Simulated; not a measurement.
System: Ni, space group Im-3m (No. 229).

Structure:
```xyz
1
Lattice="-1.3837 1.3837 1.3837 1.3837 -1.3837 1.3837 1.3837 1.3837 -1.3837" Properties=species:S:1:pos:R:3 pbc="T T T"
Ni    0.0000    0.0000    0.0000
```

Method: homogeneous strain of a crystal along one Voigt pattern with engineering shear, fractional coordinates fixed, by plane-wave density functional theory with PAW datasets, free energies less that of the undisturbed cell, pressure positive in compression; scalar-relativistic. Level: r2SCAN, collinear spin.

wave cutoff 500 eV; k mesh 24×24×24; occupations Gaussian; smearing width 0.15 eV; k shift (0, 0, 0) (mesh steps); start as given; strain pattern (0, 1, 0, 0, 0, 0) (xx yy zz yz xz xy with engineering shear).

Predict the energy change, tensile stress summed over the strain pattern, pressure and total moment against strain. The strain takes the values −0.1500, −0.1125, −0.0750, −0.0375, 0.0000, 0.0375, 0.0750, 0.1125, 0.1312, 0.1500.

The energy rises on both sides of the starting structure, which is therefore the lowest of these points. The energy change is 197 meV/atom at strain −0.1500 and 83 meV/atom at 0.1500; the lowest computed point is at strain 0.0000 (0 meV/atom), in a single well. The tensile stress summed over the strain pattern rises from −57.3 GPa at strain −0.1500 to 14.9 GPa at 0.1500, and changes sign near −0.001. The pressure falls from 52.8 GPa at strain −0.1500 to −21.3 GPa at 0.1500, and changes sign near −0.001.

| strain | energy change (meV/atom) | tensile stress summed over the strain pattern (GPa) | pressure (GPa) | total moment (μB/cell) |
| --- | --- | --- | --- | --- |
| −0.1500 | 197 | −57.3 | 52.8 | 0.620 |
| −0.1125 | 89 | −31.3 | 34.3 | 0.626 |
| −0.0750 | 33 | −15.5 | 20.0 | 0.631 |
| −0.0375 | 7 | −6.1 | 8.7 | 0.629 |
| 0.0000 | 0 | 0.3 | −0.3 | 0.639 |
| 0.0375 | 7 | 5.1 | −7.5 | 0.659 |
| 0.0750 | 24 | 9.0 | −13.3 | 0.684 |
| 0.1125 | 50 | 11.8 | −17.8 | 0.727 |
| 0.1312 | 66 | 13.3 | −19.7 | 0.750 |
| 0.1500 | 83 | 14.9 | −21.3 | 0.771 |

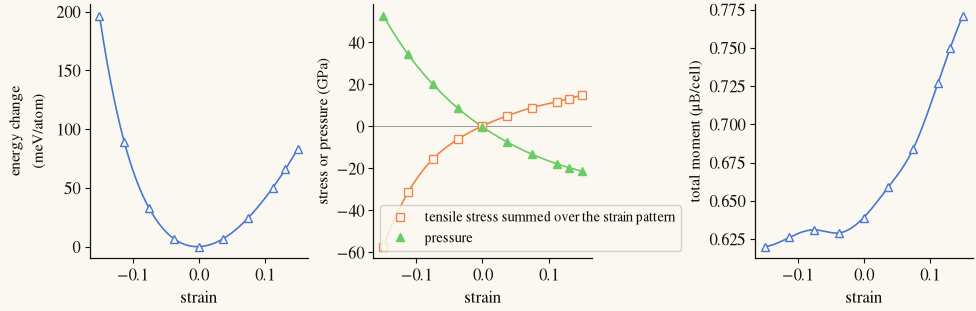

Caveats: reference crystal is not relaxed; state may not be the lowest.

Run times: 10 of the runs behind this (r2SCAN single point) took 41 to 73 s of wall time each (median 56 s), on one thread of Intel Xeon 6975P-C (Granite Rapids) or Intel Xeon at 2.5 GHz (Skylake/Cascade Lake). Launch command: `dft run input.yaml --threads 1 --pin off --max-ram 2560MiB --backend cpu --events-out ev --progress --plain --runs-dir out`. The hosts were shared with other jobs. The program was a development build.
